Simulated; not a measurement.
**Be: density, localisation and related maps**

Input file:

```
crystal:
  lattice:
    - [-1.2502160087, 1.2502160087, -1.2502160087]
    - [-1.2502160087, -1.2502160087, 1.2502160087]
    - [-0.6251080044, 8.1264040566, 6.8761880478]
  atoms:
    - { symbol: Be, position: [-0.458325, 0.0, 0.91665] }
    - { symbol: Be, position: [0.4583416667, 0.5, 0.0833166667] }
    - { symbol: Be, position: [-0.1249916667, 0.0, 0.2499833333] }
    - { symbol: Be, position: [0.291675, 0.5, 0.41665] }
    - { symbol: Be, position: [-0.2916583333, 0.0, 0.5833166667] }
    - { symbol: Be, position: [0.1250083333, 0.5, 0.7499833333] }
basis:
  ecutwfc: 420
kpoints:
  mp_grid: { grid: [28, 28, 6] }
hamiltonian:
  xc: pbe
scf:
  occupations: { method: gaussian, width: 0.15 }
output:
  forces: true
  stress: true
  eigenvalues: true
  write_density: true
  write_potential: true
  elf: true
  volumetric_format: npy
```

Launched as:

```sh
dft run input.yaml --threads 2 --pin off --max-ram 5120MiB --backend cpu --events-out ev --progress --plain --runs-dir out
```

Below, planes, directions and counts refer to the conventional cell (a = 2.17 Å, b = 21.22 Å, c = 2.17 Å, α = 90.00°, β = 109.47°, γ = 90.00°).

Space group C2/c; a cell that goes back to a database of computed crystals (as listed there, or changed since), not necessarily the ambient phase; not relaxed (largest force 0.7 eV/Å); computed pressure about 3 GPa in this cell.

These are results of DFT PBE, scalar-relativistic, plane waves, PAW, not measurements.

In a PAW calculation such maps are meaningful between the atoms, not at the nuclei.

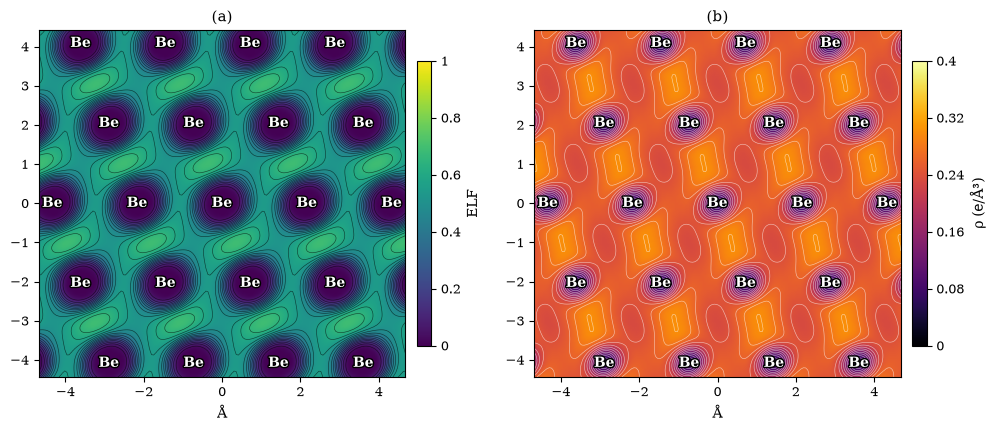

Figure 1. (a) electron localisation function; (b) valence charge density (pseudo) on the (010) plane of the conventional cell.

Question: What does the map show?

Answer:
- The section cuts through Be sites.
- Be–Be (2.17 Å): ρ is about 0.3 e/Å³ halfway; the ELF peaks at about 0.70 between the atoms.
- Between the atoms the lowest density in this plane is 0.23 e/Å³.

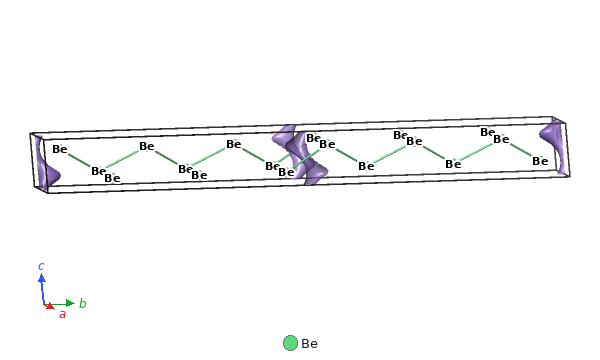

Figure 2. Isosurface of the electron localisation function at 0.7 (purple), seen slightly off an axis. Only the valence region is drawn (cores and ρ < 0.01 e/Å³ removed). Sticks mark near contacts.

Question: Describe the localisation domains.

Answer: At this value the surface marks out channels that run through the cell in one direction, counted in one cell of 12 atoms. Any copies at cell faces, edges or corners count once. There are no localised bonds or lone pairs at this value. Profiles from the grid: Be–Be (2.07 Å): the ELF peaks at about 0.75 between the atoms.

Question: Does the calculation give a band gap?

Answer: It is metallic or semimetallic at this level of theory: no gap opens.

Cost: a run of the PBE single point behind this (6 atoms in its input) took 65 s (wall time) on 2 threads of Arm Neoverse V1, with a peak memory of 1.4 GiB. The host was shared, and the program was a development build.
